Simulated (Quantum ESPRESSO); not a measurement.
# Electronic-structure run, with input and output: TiNi (part 2 of 3)

TiNi (Pm-3m, 2 atoms in the cell); Kohn-Sham DFT of a periodic cell, PBEsol, GBRV 1.5 PBEsol, spin-polarised (Quantum ESPRESSO 7.5); cutoff 612.26 eV, 9×9×9 k-mesh, fermi-dirac of 0.05 eV, collinear spins. The structure derives from a Materials Project entry.

Geometry of the input (Å; fractional positions):
```
2.9881  0.0000  0.0000
0.0000  2.9881  0.0000
0.0000  0.0000  2.9881
Ni 0.0000  0.0000  0.0000
Ti 0.5000  0.5000  0.5000
```

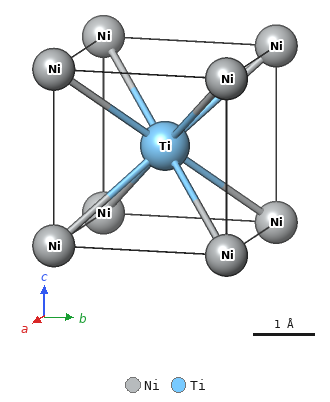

The structure as given in the input (ball-and-stick view of the cell of the calculation, seen slightly off an axis). An atom can appear more than once, as a periodic image.

The program's output, continued
```
     total energy              =    -462.29038036 Ry
     estimated scf accuracy    <       0.03809529 Ry

     total magnetization       =     0.28 Bohr mag/cell
     absolute magnetization    =     0.28 Bohr mag/cell

     iteration # 12     ecut=    45.00 Ry     beta= 0.30
     Davidson diagonalization with overlap
     ethr =  7.70E-05,  avg # of iterations =  1.0

     negative rho (up, down):  2.929E-04 3.557E-04

     total energy              =    -462.28523525 Ry
     estimated scf accuracy    <       0.07993684 Ry

     total magnetization       =     0.27 Bohr mag/cell
     absolute magnetization    =     0.27 Bohr mag/cell

     iteration # 13     ecut=    45.00 Ry     beta= 0.30
     Davidson diagonalization with overlap
     ethr =  7.70E-05,  avg # of iterations =  1.0

     negative rho (up, down):  3.015E-04 3.451E-04

     total energy              =    -462.28357997 Ry
     estimated scf accuracy    <       0.01938562 Ry

     total magnetization       =     0.33 Bohr mag/cell
     absolute magnetization    =     0.33 Bohr mag/cell

     iteration # 14     ecut=    45.00 Ry     beta= 0.30
     Davidson diagonalization with overlap
     ethr =  6.46E-05,  avg # of iterations =  1.0

     negative rho (up, down):  2.974E-04 3.510E-04

     total energy              =    -462.28498363 Ry
     estimated scf accuracy    <       0.00147083 Ry

     total magnetization       =     0.22 Bohr mag/cell
     absolute magnetization    =     0.22 Bohr mag/cell

     iteration # 15     ecut=    45.00 Ry     beta= 0.30
     Davidson diagonalization with overlap
     ethr =  4.90E-06,  avg # of iterations =  2.0

     negative rho (up, down):  3.142E-04 3.331E-04

     total energy              =    -462.28413832 Ry
     estimated scf accuracy    <       0.01165723 Ry

     total magnetization       =     0.27 Bohr mag/cell
     absolute magnetization    =     0.27 Bohr mag/cell

     iteration # 16     ecut=    45.00 Ry     beta= 0.30
     Davidson diagonalization with overlap
     ethr =  4.90E-06,  avg # of iterations =  1.6

     negative rho (up, down):  3.082E-04 3.397E-04

     total energy              =    -462.28548475 Ry
     estimated scf accuracy    <       0.00096834 Ry

     total magnetization       =     0.08 Bohr mag/cell
     absolute magnetization    =     0.08 Bohr mag/cell

     iteration # 17     ecut=    45.00 Ry     beta= 0.30
     Davidson diagonalization with overlap
     ethr =  3.23E-06,  avg # of iterations =  1.0

     negative rho (up, down):  3.095E-04 3.393E-04

     total energy              =    -462.28578943 Ry
     estimated scf accuracy    <       0.00068269 Ry

     total magnetization       =     0.15 Bohr mag/cell
     absolute magnetization    =     0.15 Bohr mag/cell

     iteration # 18     ecut=    45.00 Ry     beta= 0.30
     Davidson diagonalization with overlap
     ethr =  2.28E-06,  avg # of iterations =  1.0

     negative rho (up, down):  3.203E-04 3.273E-04

     total energy              =    -462.28554588 Ry
     estimated scf accuracy    <       0.00142665 Ry

     total magnetization       =     0.14 Bohr mag/cell
     absolute magnetization    =     0.14 Bohr mag/cell

     iteration # 19     ecut=    45.00 Ry     beta= 0.30
     Davidson diagonalization with overlap
     ethr =  2.28E-06,  avg # of iterations =  1.0

     negative rho (up, down):  3.209E-04 3.273E-04

     total energy              =    -462.28581881 Ry
     estimated scf accuracy    <       0.00028171 Ry

     total magnetization       =     0.02 Bohr mag/cell
     absolute magnetization    =     0.03 Bohr mag/cell

     iteration # 20     ecut=    45.00 Ry     beta= 0.30
     Davidson diagonalization with overlap
     ethr =  9.39E-07,  avg # of iterations =  1.0

     negative rho (up, down):  3.173E-04 3.316E-04

     total energy              =    -462.28578181 Ry
     estimated scf accuracy    <       0.00191675 Ry

     total magnetization       =     0.02 Bohr mag/cell
     absolute magnetization    =     0.03 Bohr mag/cell

     iteration # 21     ecut=    45.00 Ry     beta= 0.30
     Davidson diagonalization with overlap
     ethr =  9.39E-07,  avg # of iterations =  1.0

     negative rho (up, down):  3.179E-04 3.288E-04

     total energy              =    -462.28564662 Ry
     estimated scf accuracy    <       0.00115072 Ry

     total magnetization       =     0.07 Bohr mag/cell
     absolute magnetization    =     0.07 Bohr mag/cell

     iteration # 22     ecut=    45.00 Ry     beta= 0.30
     Davidson diagonalization with overlap
     ethr =  9.39E-07,  avg # of iterations =  1.1

     negative rho (up, down):  3.209E-04 3.257E-04

     total energy              =    -462.28573341 Ry
     estimated scf accuracy    <       0.00000353 Ry

     total magnetization       =     0.05 Bohr mag/cell
     absolute magnetization    =     0.05 Bohr mag/cell

     iteration # 23     ecut=    45.00 Ry     beta= 0.30
     Davidson diagonalization with overlap
     ethr =  1.18E-08,  avg # of iterations =  2.0

     negative rho (up, down):  3.223E-04 3.242E-04

     total energy              =    -462.28574101 Ry
     estimated scf accuracy    <       0.00001476 Ry

     total magnetization       =     0.03 Bohr mag/cell
     absolute magnetization    =     0.03 Bohr mag/cell

     iteration # 24     ecut=    45.00 Ry     beta= 0.30
     Davidson diagonalization with overlap
     ethr =  1.18E-08,  avg # of iterations =  1.6

     negative rho (up, down):  3.224E-04 3.239E-04

     total energy              =    -462.28574474 Ry
     estimated scf accuracy    <       0.00000016 Ry

     total magnetization       =     0.01 Bohr mag/cell
     absolute magnetization    =     0.01 Bohr mag/cell

     iteration # 25     ecut=    45.00 Ry     beta= 0.30
     Davidson diagonalization with overlap
     ethr =  5.31E-10,  avg # of iterations =  1.7

     negative rho (up, down):  3.227E-04 3.235E-04

     total energy              =    -462.28574485 Ry
     estimated scf accuracy    <       0.00000010 Ry

     total magnetization       =     0.01 Bohr mag/cell
     absolute magnetization    =     0.01 Bohr mag/cell

     iteration # 26     ecut=    45.00 Ry     beta= 0.30
     Davidson diagonalization with overlap
     ethr =  3.22E-10,  avg # of iterations =  2.0

     negative rho (up, down):  3.231E-04 3.232E-04

     total energy              =    -462.28574508 Ry
     estimated scf accuracy    <          9.8E-09 Ry

     total magnetization       =     0.00 Bohr mag/cell
     absolute magnetization    =     0.00 Bohr mag/cell

     iteration # 27     ecut=    45.00 Ry     beta= 0.30
     Davidson diagonalization with overlap
     ethr =  3.26E-11,  avg # of iterations =  2.0

     negative rho (up, down):  3.232E-04 3.231E-04

     total energy              =    -462.28574516 Ry
     estimated scf accuracy    <          1.6E-09 Ry

     total magnetization       =     0.00 Bohr mag/cell
     absolute magnetization    =     0.00 Bohr mag/cell

     iteration # 28     ecut=    45.00 Ry     beta= 0.30
     Davidson diagonalization with overlap
     ethr =  5.28E-12,  avg # of iterations =  2.0

     negative rho (up, down):  3.231E-04 3.231E-04

     Magnetic moment per site  (integrated on atomic sphere of radius R)
     atom   1 (R=0.357)  charge= 16.9757  magn= -0.0000
     atom   2 (R=0.357)  charge=  9.9921  magn= -0.0001

     End of self-consistent calculation

 ------ SPIN UP ------------

          k = 0.0000 0.0000 0.0000 (   925 PWs)   bands (ev):

   -87.0576 -47.5929 -47.5929 -47.5929 -40.6619 -16.8696 -16.8696 -16.8696
     8.3432  12.3045  12.3045  14.2256  14.2256  14.2256  16.6867  16.6867
    18.8653  18.8653  18.8653  24.8535  24.8535  24.8535  31.3699  31.3699
    34.7724

          k = 0.0000 0.0000 0.1111 (   916 PWs)   bands (ev):

   -87.0575 -47.5947 -47.5927 -47.5927 -40.6579 -16.9058 -16.8669 -16.8669
     8.5854  12.4022  12.4025  14.2090  14.2090  14.2590  16.5843  16.7231
    18.5512  18.5512  18.8249  23.7683  25.4078  25.4078  31.2330  31.9840
    35.6030

          k = 0.0000 0.0000 0.2222 (   912 PWs)   bands (ev):

   -87.0573 -47.5993 -47.5924 -47.5924 -40.6478 -16.9968 -16.8601 -16.8601
     9.2817  12.6314  12.6771  14.1710  14.1710  14.3464  16.2955  16.7273
    17.8916  17.8916  18.7196  21.8665  26.7934  26.7934  30.8606  32.4124
    35.5886

          k = 0.0000 0.0000 0.3333 (   912 PWs)   bands (ev):

   -87.0570 -47.6045 -47.5920 -47.5920 -40.6363 -17.0988 -16.8524 -16.8524
    10.3354  12.7974  13.0633  14.1363  14.1363  14.4512  15.8894  16.3694
    17.2774  17.2774  18.5942  20.5261  28.6316  28.6316  30.4114  32.4586
    35.1518

          k = 0.0000 0.0000 0.4444 (   904 PWs)   bands (ev):

   -87.0569 -47.6079 -47.5917 -47.5917 -40.6287 -17.1647 -16.8473 -16.8473
    11.5187  12.5746  13.3969  14.1196  14.1196  14.5233  15.5406  15.7262
    16.9225  16.9225  18.5086  20.1045  30.1150  30.6975  30.6975  32.4761
    33.0239

          k = 0.0000 0.1111 0.1111 (   917 PWs)   bands (ev):

   -87.0574 -47.5947 -47.5944 -47.5926 -40.6540 -16.9055 -16.9000 -16.8641
     8.8212  12.4864  12.5070  14.1390  14.1829  14.3247  16.5773  16.7019
    18.2281  18.3029  18.8091  23.9974  24.5349  25.8908  31.4492  32.5713
    35.8225

          k = 0.0000 0.1111 0.2222 (   921 PWs)   bands (ev):

   -87.0572 -47.5991 -47.5941 -47.5922 -40.6441 -16.9930 -16.8949 -16.8572
     9.4965  12.6989  12.7743  14.0660  14.1230  14.3824  16.3785  16.7084
    17.6016  17.8088  18.7227  22.2047  25.5374  27.1476  31.2086  33.3896
    34.5216

          k = 0.0000 0.1111 0.3333 (   910 PWs)   bands (ev):

   -87.0569 -47.6043 -47.5937 -47.5918 -40.6329 -17.0940 -16.8863 -16.8492
    10.5077  12.8555  13.1210  14.0303  14.0773  14.3879  16.0680  16.2853
    17.2381  17.3783  18.6033  20.7030  26.9830  28.8713  30.7778  32.8482
    34.0671

          k = 0.0000 0.1111 0.4444 (   911 PWs)   bands (ev):

   -87.0568 -47.6076 -47.5934 -47.5916 -40.6255 -17.1591 -16.8806 -16.8441
    11.6150  12.6320  13.4119  14.0325  14.1040  14.3543  15.6333  15.8099
    17.0592  17.1552  18.5172  20.1123  28.2953  30.3933  30.8203  31.5740
    33.2435

          k = 0.0000 0.2222 0.2222 (   915 PWs)   bands (ev):

   -87.0570 -47.5989 -47.5982 -47.5919 -40.6348 -16.9893 -16.9765 -16.8498
    10.0990  12.7906  13.0865  13.9140  14.0313  14.3415  16.4425  16.7527
    17.0495  17.6768  18.6947  22.2946  24.2644  28.1217  30.9180  32.8238
    35.2304

          k = 0.0000 0.2222 0.3333 (   912 PWs)   bands (ev):

   -87.0567 -47.6036 -47.5980 -47.5915 -40.6242 -17.0818 -16.9713 -16.8413
    10.9520  12.8015  13.4498  13.8212  14.0439  14.1874  16.1847  16.4767
    17.0947  17.6331  18.6165  20.9633  25.0215  29.5249  29.7127  31.9562
    34.2977

          k = 0.0000 0.2222 0.4444 (   908 PWs)   bands (ev):

   -87.0565 -47.6069 -47.5976 -47.5912 -40.6173 -17.1452 -16.9641 -16.8358
    11.7708  12.5950  13.6400  13.8205  14.0148  14.3729  15.5489  16.3780
    17.2250  17.6597  18.5375  20.0868  26.2077  28.2566  31.0589  31.5428
    33.7597

          k = 0.0000 0.3333 0.3333 (   916 PWs)   bands (ev):

   -87.0564 -47.6031 -47.6026 -47.5911 -40.6144 -17.0722 -17.0625 -16.8323
    11.4546  12.6165  13.6518  13.9215  13.9423  14.2426  16.1955  16.8019
    16.9601  17.9329  18.6045  20.6079  24.2673  27.8903  30.4209  31.8748
    33.3148

          k = 0.0000 0.3333 0.4444 (   916 PWs)   bands (ev):

   -87.0563 -47.6061 -47.6024 -47.5909 -40.6079 -17.1292 -17.0580 -16.8264
    11.7787  12.4289  13.5993  13.7053  14.2093  14.9298  15.7852  16.8950
    17.1546  18.1585  18.5581  19.8796  24.7619  26.3467  31.2243  31.7608
    32.7785

          k = 0.0000 0.4444 0.4444 (   912 PWs)   bands (ev):

   -87.0561 -47.6055 -47.6055 -47.5906 -40.6018 -17.1195 -17.1180 -16.8202
    11.7104  12.3147  13.4788  13.5140  14.7777  15.3029  16.4377  16.7223
    17.2183  18.4679  18.5641  19.4890  24.2347  25.1210  31.2856  31.9263
    32.1123

          k = 0.1111 0.1111 0.1111 (   919 PWs)   bands (ev):

   -87.0574 -47.5946 -47.5943 -47.5943 -40.6502 -16.9047 -16.8972 -16.8972
     9.0518  12.5886  12.5886  14.1120  14.1120  14.3562  16.6398  16.6398
    17.8690  18.4781  18.4781  24.5061  24.5061  25.0837  32.5050  32.5050
    35.7605

          k = 0.1111 0.1111 0.2222 (   917 PWs)   bands (ev):

   -87.0571 -47.5989 -47.5941 -47.5939 -40.6405 -16.9893 -16.8934 -16.8902
     9.7095  12.8150  12.8236  14.0164  14.0436  14.3476  16.4660  16.6947
    17.4904  17.7959  18.5221  22.5791  25.7016  25.9246  32.2059  33.7499
    34.4789

          k = 0.1111 0.1111 0.3333 (   908 PWs)   bands (ev):

   -87.0568 -47.6040 -47.5936 -47.5935 -40.6295 -17.0893 -16.8840 -16.8821
    10.6847  12.9693  13.1249  13.9582  13.9999  14.2844  16.2284  16.2930
    17.1699  17.4970  18.5152  20.9549  27.0956  27.2185  31.5325  32.7803
    33.9407

          k = 0.1111 0.1111 0.4444 (   913 PWs)   bands (ev):

   -87.0567 -47.6074 -47.5933 -47.5932 -40.6222 -17.1539 -16.8777 -16.8768
    11.7283  12.7210  13.3905  13.8765  14.1457  14.2451  15.6200  16.0363
    16.8140  17.6631  18.4991  20.1716  28.2066  28.6615  30.8271  30.8406
    33.9478

          k = 0.1111 0.2222 0.2222 (   916 PWs)   bands (ev):

   -87.0569 -47.5987 -47.5981 -47.5936 -40.6313 -16.9851 -16.9735 -16.8838
    10.3054  12.9170  13.1233  13.8754  13.9428  14.2026  16.5365  16.7409
    17.2314  17.6581  18.3466  22.8071  24.3520  26.5887  31.7648  33.7858
    34.0092

          k = 0.1111 0.2222 0.3333 (   911 PWs)   bands (ev):

   -87.0566 -47.6034 -47.5978 -47.5932 -40.6208 -17.0775 -16.9679 -16.8748
    11.1424  12.9449  13.4231  13.7748  13.9381  14.0523  16.2736  16.5816
    17.0559  17.7814  18.3939  21.3773  25.1133  27.6403  30.0395  32.6059
    33.8709

          k = 0.1111 0.2222 0.4444 (   913 PWs)   bands (ev):

   -87.0564 -47.6067 -47.5974 -47.5929 -40.6139 -17.1405 -16.9608 -16.8689
    11.9288  12.7317  13.5436  13.7254  13.9424  14.3602  15.5764  16.5480
    16.8038  18.2551  18.4826  20.2830  26.2661  28.3721  28.7635  31.2114
    33.7634

          k = 0.1111 0.3333 0.3333 (   914 PWs)   bands (ev):

   -87.0564 -47.6029 -47.6024 -47.5928 -40.6110 -17.0680 -17.0592 -16.8655
    11.6538  12.7557  13.6175  13.8045  13.9218  14.1010  16.2134  16.6554
    17.1000  18.1762  18.4180  21.1526  24.2497  28.0082  28.3885  32.4157
    33.2748

          k = 0.1111 0.3333 0.4444 (   925 PWs)   bands (ev):

   -87.0562 -47.6059 -47.6022 -47.5925 -40.6045 -17.1252 -17.0546 -16.8594
    11.9628  12.5712  13.5603  13.6376  14.1502  14.8181  15.7152  16.6281
    17.1220  18.5445  18.7742  20.2453  24.7351  26.4269  29.1438  31.4636
    32.6932

          k = 0.1111 0.4444 0.4444 (   919 PWs)   bands (ev):

   -87.0560 -47.6054 -47.6053 -47.5922 -40.5983 -17.1159 -17.1145 -16.8532
    11.8965  12.4574  13.4547  13.4835  14.7548  15.2257  16.0741  16.2330
    17.3138  18.9173  19.1121  19.8306  24.1409  25.1206  29.7342  31.3854
    31.6129

          k = 0.2222 0.2222 0.2222 (   913 PWs)   bands (ev):

   -87.0566 -47.5984 -47.5977 -47.5977 -40.6224 -16.9781 -16.9657 -16.9657
    10.8764  13.2194  13.2194  13.7790  13.7790  13.8840  16.6895  16.6895
    17.6240  17.7138  17.7138  23.9471  23.9471  25.0987  32.0834  32.0834
    33.7016

          k = 0.2222 0.2222 0.3333 (   920 PWs)   bands (ev):

   -87.0564 -47.6029 -47.5975 -47.5973 -40.6122 -17.0666 -16.9612 -16.9570
    11.6468  13.2736  13.3380  13.6669  13.7259  13.8389  16.3625  16.5618
    17.2498  18.1133  18.1696  22.1630  25.2944  25.5372  30.2561  30.5849
    33.1624

          k = 0.2222 0.2222 0.4444 (   921 PWs)   bands (ev):

   -87.0562 -47.6060 -47.5972 -47.5970 -40.6055 -17.1287 -16.9533 -16.9512
    12.2914  12.9474  13.4370  13.5756  13.7842  14.3685  15.5792  16.4162
    17.0670  18.4085  19.0433  20.7207  26.2820  26.6120  28.7182  28.8896
    33.2715

          k = 0.2222 0.3333 0.3333 (   924 PWs)   bands (ev):

   -87.0561 -47.6024 -47.6020 -47.5969 -40.6023 -17.0572 -17.0508 -16.9490
    12.2087  13.0725  13.5368  13.5834  13.7792  13.8553  16.1979  16.2982
    17.5364  18.2475  18.7636  22.3148  24.1903  25.9952  28.3684  30.6743
    31.3043

          k = 0.2222 0.3333 0.4444 (   923 PWs)   bands (ev):

   -87.0559 -47.6054 -47.6018 -47.5966 -40.5958 -17.1152 -17.0458 -16.9425
    12.4716  12.8879  13.4777  13.5192  13.9408  14.5545  15.5673  16.1295
    17.5761  18.6078  19.7032  21.1099  24.6389  26.4419  27.1574  29.3783
    31.4213

          k = 0.2222 0.4444 0.4444 (   930 PWs)   bands (ev):
```

Run time: the PBEsol band structure behind this (2 atoms in its input) took 34 s of wall time on 2 MPI ranks of Arm Neoverse V2. The host was shared, so the time is rough.
